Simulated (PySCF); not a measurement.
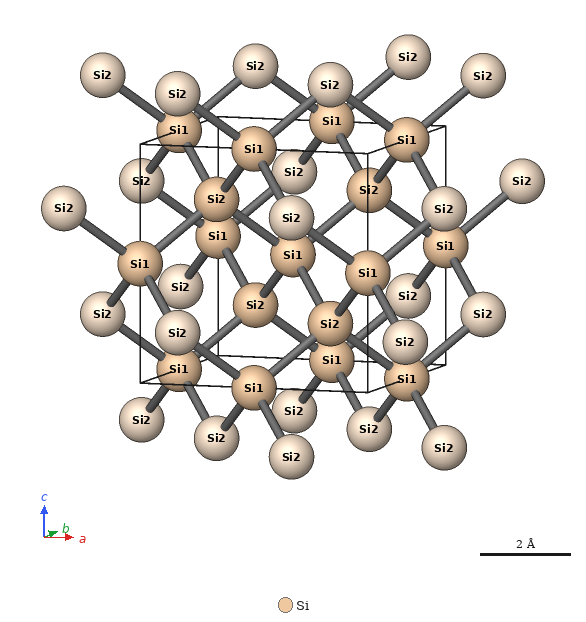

**Figure 1.** The structure (ball-and-stick view of the cell 4 times as large as that of the calculation, set on its symmetry axes, seen slightly off an axis; neighbours outside the cell are drawn fainter; atoms are numbered from 1 in the order of the input).

**Two runs on Si**

System: Si (Fd-3m, 2 atoms in the cell).
Method of run 1: Kohn-Sham DFT of a periodic cell in Gaussian orbitals, PBEsol, DZVP-MOLOPT-SR/GTH-PBE, no spin polarisation (PySCF 2.14.0).

The structure derives from a Materials Project entry. Its volume is 0.96 times that of the source entry. Text and figures count atoms from 1; the logs count them from 0 in places.

### Input file, run 1
```python
import json
import numpy as np
from pyscf.pbc import gto, scf, dft, df

cell = gto.Cell()
cell.a = '''
  0.0000000000    2.6850649043    2.6850649043
  2.6850649043    0.0000000000    2.6850649043
  2.6850649043    2.6850649043    0.0000000000'''
cell.atom = '''
Si   2.6850649043    2.6850649043    2.6850649043
Si   4.0275973564    4.0275973564    4.0275973564'''
cell.unit = 'A'
cell.basis = 'DZVP-MOLOPT-SR-GTH-q4'
cell.pseudo = 'GTH-PBE-q4'
cell.ke_cutoff = 50  # hartree
cell.exp_to_discard = 0.02
cell.precision = 1e-08
cell.space_group_symmetry = True
cell.symmorphic = False
cell.max_memory = 2940  # MB
cell.verbose = 4
cell.build()

res = {}
kpts = cell.make_kpts([8, 8, 8], space_group_symmetry=True, time_reversal_symmetry=True)
cell.space_group_symmetry = False  # the mesh holds the operations; no search on the supercells of the integral code
mf = dft.KRKS(cell, kpts, xc='pbesol')
mf = mf.multigrid_numint()
mf = mf.smearing(sigma=0.00183747, method='fermi')  # hartree
mf.conv_tol = 1e-07
mf.max_cycle = 60

mf.kernel()
res.update(converged=bool(mf.converged), e_tot=mf.e_tot, nelec=cell.nelectron, nao=cell.nao, mesh=list(map(int, cell.mesh)), a=cell.lattice_vectors().tolist(), coords=cell.atom_coords().tolist(),
           mo_energy=[np.real(x).tolist() for x in mf.mo_energy], mo_occ=[np.real(x).tolist() for x in mf.mo_occ])
res.update(e_free=mf.e_free, e_zero=mf.e_zero)
res.update(kpts=kpts.kpts_scaled_ibz.tolist(), weights=kpts.weights_ibz.tolist())
res['parts'] = {k: float(np.real(v)) for k, v in mf.scf_summary.items() if np.isscalar(v)}
json.dump(res, open('results.json', 'w'))
if not mf.converged:
    raise SystemExit('SCF not converged')

print('levels (eV)')
for i, kp in enumerate(res['kpts'][:40]):
    print('k %7.4f %7.4f %7.4f  ' % tuple(kp), ' '.join('%.3f' % (x * 27.211386) for x in res['mo_energy'][i][:9]))

mf = mf.to_khf()  # unfold to the whole mesh
kpts = mf.kpts
# Mulliken populations
dm, s = np.asarray(mf.make_rdm1()), np.asarray(mf.get_ovlp())
sites = cell.aoslice_by_atom()[:, 2:]
tot = np.einsum('kij,kji->i', dm, s).real / len(kpts)
res['mulliken'] = [cell.atom_charge(i) - tot[a0:a1].sum() for i, (a0, a1) in enumerate(sites)]
print('Mulliken charges', np.round(res['mulliken'], 5))
res['done'] = True
json.dump(res, open('results.json', 'w'))
```

Launched with:
```bash
OMP_NUM_THREADS=2 python -u run.py > log
```

Hardware: 2 threads of AMD EPYC (Zen 3), 189 GiB of memory available, shared host.

### Output, shortened to warnings, some set-up lines, iterations and results (run 1)
```
k-points in IBZ                         weights
[...]
cycle= 1 E= -7.85524313128067  delta_E= -0.056  |g|= 0.0987  |ddm|= 14.1
cycle= 2 E= -7.85544331487461  delta_E= -0.0002  |g|= 0.0229  |ddm|= 0.403
cycle= 3 E= -7.85546119443861  delta_E= -1.79e-05  |g|= 0.00108  |ddm|= 0.0896
cycle= 4 E= -7.85546127648737  delta_E= -8.2e-08  |g|= 6.43e-06  |ddm|= 0.00399
    sigma = 0.00183747  Optimized mu = 0.250424801125  entropy = 0.00172017843894
nelec by numeric integration = 8.00000000000286
    Total E(T) = -7.85546127615753  Free energy = -7.85546443693381  E0 = -7.85546285654567
Extra cycle  E= -7.85546127615753  delta_E= 3.3e-10  |g|= 2.02e-06  |ddm|= 3.16e-05
converged SCF energy = -7.85546127615753
levels (eV)
k  0.0000  0.0000  0.0000   -5.638 6.593 6.593 6.593 9.169 9.169 9.169 10.451 14.963
k  0.5000  0.5000  0.0000   -1.358 -1.358 3.635 3.635 7.160 7.160 17.200 17.200 18.348
k  0.5000  0.5000  0.5000   -3.202 -0.598 5.370 5.370 8.197 9.937 9.937 17.667 18.173
k  0.6250  0.6250  0.0000   -3.167 0.781 3.887 3.887 7.080 8.056 14.977 14.977 18.109
k  0.6250  0.6250  0.6250   -3.882 0.477 5.482 5.482 8.331 10.068 10.068 16.171 16.171
k  0.7500  0.3750  0.3750   -1.761 -0.756 2.064 4.079 7.675 10.879 14.446 15.015 15.362
k  0.7500  0.5000  0.2500   -1.171 -1.171 2.536 2.536 10.922 10.922 11.888 11.888 17.765
k  0.7500  0.7500  0.0000   -4.524 3.066 4.625 4.625 7.637 9.915 12.534 12.534 15.244
k  0.7500  0.7500  0.2500   -2.820 0.086 2.901 4.307 8.023 11.259 12.581 12.765 17.868
k  0.7500  0.7500  0.3750   -2.599 -0.191 2.417 4.641 8.366 12.278 12.278 14.072 15.270
k  0.7500  0.7500  0.5000   -3.522 1.024 2.655 5.225 9.033 11.513 11.860 13.340 13.632
k  0.7500  0.7500  0.7500   -4.814 2.566 5.812 5.812 8.707 10.150 10.150 14.103 14.574
k  0.8750  0.5000  0.3750   -1.270 -1.270 3.011 3.011 8.521 8.521 14.930 14.930 17.792
k  0.8750  0.5000  0.5000   -2.236 -0.336 2.992 3.810 7.356 8.529 15.344 15.367 18.106
k  0.8750  0.6250  0.2500   -2.403 -0.076 2.149 3.886 9.458 11.245 12.138 14.137 14.822
k  0.8750  0.6250  0.3750   -2.039 -0.448 2.327 3.488 8.953 11.011 12.118 14.553 15.459
k  0.8750  0.6250  0.5000   -2.957 0.556 3.071 3.702 8.498 9.274 12.587 14.925 17.766
k  0.8750  0.6250  0.6250   -3.788 1.595 3.804 4.299 7.864 9.586 12.817 13.112 17.490
k  0.8750  0.7500  0.3750   -2.649 -0.364 3.007 4.337 9.718 9.734 12.745 14.222 14.696
k  0.8750  0.7500  0.5000   -3.341 0.635 3.130 4.581 9.495 10.211 11.953 12.758 16.573
k  0.8750  0.7500  0.6250   -4.266 2.250 3.748 5.114 9.030 10.717 10.992 12.259 15.197
k  0.8750  0.8750 -0.0000   -5.359 5.279 5.745 5.745 8.574 10.373 10.373 11.491 13.732
k  0.8750  0.8750  0.1250   -4.875 3.315 5.218 5.314 8.723 10.469 11.175 11.747 14.678
k  0.8750  0.8750  0.2500   -4.028 1.179 4.704 4.949 8.853 10.330 11.170 12.538 17.068
k  0.8750  0.8750  0.3750   -3.118 -0.352 4.240 4.982 8.805 10.181 10.768 14.765 17.752
k  0.8750  0.8750  0.5000   -3.379 0.039 4.044 5.295 8.998 10.297 10.518 15.530 15.545
k  0.8750  0.8750  0.6250   -4.347 1.864 4.187 5.807 9.395 10.327 10.532 13.572 13.688
[...]
```

For run 2 the input was changed thus:
```diff
-  0.0000000000    2.6850649043    2.6850649043
-  2.6850649043    0.0000000000    2.6850649043
-  2.6850649043    2.6850649043    0.0000000000'''
+  0.0000000000    2.6662876123    2.6662876123
+  2.6662876123    0.0000000000    2.6662876123
+  2.6662876123    2.6662876123    0.0000000000'''
-Si   2.6850649043    2.6850649043    2.6850649043
-Si   4.0275973564    4.0275973564    4.0275973564'''
+Si   2.6662876123    2.6662876123    2.6662876123
+Si   3.9994314185    3.9994314185    3.9994314185'''
```

What does this change do to the results?

With the same functional and potentials, run 2 lies 14.6 meV per atom higher. The gap on the mesh goes from 0.49 to 0.45 eV. The volume per atom goes from 19.36 to 18.95 Å³. The number of SCF iterations is the same.

### Output, shortened to warnings, some set-up lines, iterations and results (run 2)
```
k-points in IBZ                         weights
[...]
cycle= 1 E= -7.85421116458525  delta_E= -0.043  |g|= 0.0908  |ddm|= 14.2
cycle= 2 E= -7.85437224571093  delta_E= -0.000161  |g|= 0.0205  |ddm|= 0.366
cycle= 3 E= -7.85438615656508  delta_E= -1.39e-05  |g|= 0.00109  |ddm|= 0.0815
cycle= 4 E= -7.85438625421709  delta_E= -9.77e-08  |g|= 6.21e-06  |ddm|= 0.00408
    sigma = 0.00183747  Optimized mu = 0.258137979994  entropy = 0.00236766810995
nelec by numeric integration = 7.9999999999970495
    Total E(T) = -7.85438625378735  Free energy = -7.85439060430647  E0 = -7.85438842904691
Extra cycle  E= -7.85438625378735  delta_E= 4.3e-10  |g|= 1.96e-06  |ddm|= 3.1e-05
converged SCF energy = -7.85438625378735
levels (eV)
k  0.0000  0.0000  0.0000   -5.559 6.822 6.822 6.822 9.406 9.406 9.406 10.939 15.192
k  0.5000  0.5000  0.0000   -1.201 -1.201 3.808 3.808 7.343 7.343 17.616 17.616 18.624
k  0.5000  0.5000  0.5000   -3.067 -0.474 5.582 5.582 8.499 10.155 10.155 18.041 18.441
k  0.6250  0.6250  0.0000   -3.043 0.977 4.065 4.065 7.272 8.242 15.310 15.310 18.599
k  0.6250  0.6250  0.6250   -3.768 0.627 5.695 5.695 8.632 10.294 10.294 16.436 16.436
k  0.7500  0.3750  0.3750   -1.602 -0.591 2.191 4.260 7.870 11.119 14.770 15.338 15.760
k  0.7500  0.5000  0.2500   -1.003 -1.003 2.673 2.673 11.146 11.146 12.193 12.193 18.119
k  0.7500  0.7500  0.0000   -4.425 3.297 4.814 4.814 7.846 10.134 12.832 12.832 15.688
k  0.7500  0.7500  0.2500   -2.685 0.253 3.060 4.493 8.226 11.496 12.917 13.038 18.251
k  0.7500  0.7500  0.3750   -2.456 -0.034 2.565 4.834 8.580 12.547 12.563 14.381 15.614
k  0.7500  0.7500  0.5000   -3.402 1.211 2.801 5.431 9.271 11.786 12.135 13.695 13.844
k  0.7500  0.7500  0.7500   -4.720 2.752 6.028 6.028 9.006 10.396 10.396 14.544 14.805
k  0.8750  0.5000  0.3750   -1.108 -1.108 3.163 3.163 8.731 8.731 15.259 15.259 18.137
k  0.8750  0.5000  0.5000   -2.093 -0.159 3.144 3.987 7.546 8.736 15.672 15.722 18.482
k  0.8750  0.6250  0.2500   -2.258 0.102 2.281 4.057 9.687 11.501 12.418 14.425 15.165
k  0.8750  0.6250  0.3750   -1.887 -0.276 2.464 3.650 9.172 11.245 12.417 14.875 15.780
k  0.8750  0.6250  0.5000   -2.828 0.749 3.227 3.868 8.717 9.485 12.890 15.255 18.108
k  0.8750  0.6250  0.6250   -3.676 1.798 3.979 4.483 8.071 9.799 13.138 13.405 17.951
k  0.8750  0.7500  0.3750   -2.505 -0.219 3.177 4.519 9.931 10.004 13.038 14.501 15.021
k  0.8750  0.7500  0.5000   -3.217 0.808 3.298 4.770 9.732 10.465 12.224 13.046 16.900
k  0.8750  0.7500  0.6250   -4.162 2.457 3.918 5.318 9.265 11.028 11.202 12.550 15.522
k  0.8750  0.8750  0.0000   -5.275 5.525 5.955 5.955 8.801 10.636 10.636 11.921 13.983
k  0.8750  0.8750  0.1250   -4.782 3.523 5.419 5.529 8.956 10.778 11.446 11.993 15.073
k  0.8750  0.8750  0.2500   -3.919 1.349 4.911 5.147 9.095 10.613 11.423 12.798 17.338
k  0.8750  0.8750  0.3750   -2.985 -0.217 4.438 5.183 9.056 10.444 11.004 15.062 18.118
k  0.8750  0.8750  0.5000   -3.254 0.184 4.235 5.503 9.269 10.547 10.751 15.803 15.879
k  0.8750  0.8750  0.6250   -4.244 2.046 4.374 6.025 9.686 10.573 10.784 13.907 13.913
[...]
```

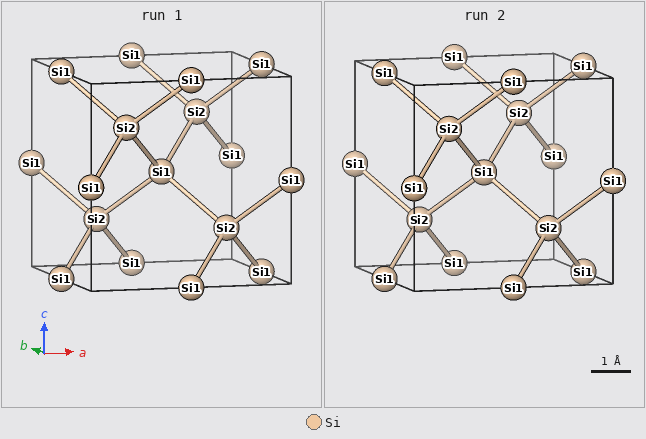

**Figure 2.** The two input geometries at one scale (ball-and-stick view of the cell 4 times as large as that of the calculation, set on its symmetry axes, seen slightly off an axis). No atom moves by more than 0.005 Å relative to the cell. Cell: a = b = c 5.370 → 5.333 Å (−0.7 %). Volume −2.1 %. Among the contacts that change: Si1–Si2 2.325 → 2.309 Å.

### The two runs side by side

| quantity | run 1 | run 2 |
| --- | --- | --- |
| outcome | converged | converged |
| free energy per atom (eV) | −106.8790 | −106.8644 |
| gap on the mesh (eV) | 0.49 | 0.45 |
| volume per atom (Å³) | 19.36 | 18.95 |
| SCF iterations | 4 | 4 |
| irreducible k-points | 29 | 29 |
| basis functions | 26 | 26 |
| wall time (shared host) | 3 min | 3.1 min |
